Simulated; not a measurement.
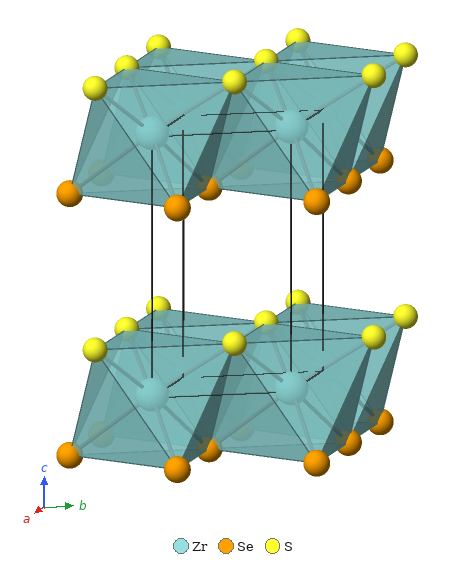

This polyhedral model is shown slightly off an axis. The parallelepiped is the conventional unit cell. A few atoms beyond the faces are included.

The material is ZrSeS. Space group P3m1 (No. 156), lattice primitive hexagonal. The cell comprises 1 formula unit: 1 Zr, 1 Se, 1 S. Zr bonds to three Se and three S in an octahedral arrangement. Around each Se lie three Zr in a trigonal pyramidal arrangement. Each S atom is coordinated by three Zr in a trigonal pyramidal arrangement. Some metal-metal contacts may not be counted. The contacts within bonding distance build ZrSeS layers parallel to (001).

The model was built from a structure listed in the Materials Project, with elements exchanged, so it need not be a known form of the compound. Earlier steps of the study may have refined or changed the cell and positions. It was run through an electronic-structure code as a DFT input.

Time and hardware: a run of the calculation behind this (9 atoms in its input, 2 SCF iterations) took 1.8 min (wall time) on 2 threads of Arm Neoverse V1, with a peak memory of 0.72 GiB. The host was shared with other jobs. The program was a development build.
